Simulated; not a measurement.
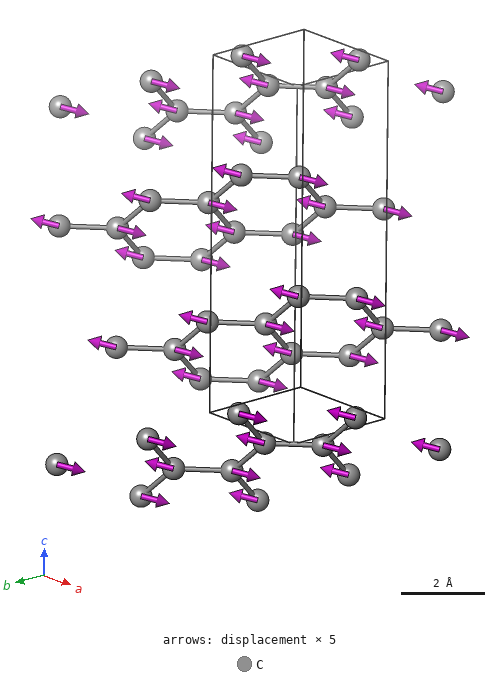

A symmetric starting cell of C. The purple arrows show how the atoms are displaced (without the part that the change of the cell carries along), magnified 5 times. Besides, the cell is strained by +0.7 % along [1 −1 1], −2.3 % roughly along [3 −3 −1], −3.6 % along [1 1 0] (volume −5.2 %). Style: ball-and-stick. Shown: the conventional cell (3 times the calculation's cell), repeated 2 × 3 × 1 with one cell outlined, from a free direction. Lengths and directions refer to the drawn axes.

Theory: DFT PBE, scalar-relativistic, plane waves, PAW. Settings: plane-wave cutoff 420 eV; k-point mesh 16 × 16 × 10; occupations gaussian; smearing width 0.05 eV; no spin polarisation.

**Describe the displacements and the computed response.**

Atoms are displaced by 0.15 Å relative to the cell. No relaxation follows. The starting cell wasn't computed here and needn't be at equilibrium, so the pressure needn't be due to the change alone. The pressure is 60.2 GPa (not all of it need come from the change, since the unchanged cell can be under pressure at this level too). The principal stresses (compression positive) are 143.6 GPa along [1 1 0], 37.2 GPa roughly along [1 −1 0], −0.2 GPa along [1 −1 −2]. The largest forces, 9.9 eV/Å, act on 2 C atoms of the calculation's cell. The forces point straight back along the displacements (cosine −0.98). Near-neighbour distances before and after: C–C 1.418 → 1.257 to 1.676 Å. The space group stays C2/m (No. 12).

Cost: the PBE single point behind this (2 atoms in its input) needed 20 s on one thread (processor not recorded). Command: `dft run input.yaml --threads 1 --pin off --max-ram 1331MiB --backend cpu --events-out ev --progress --plain --runs-dir out`. The program was a development build.
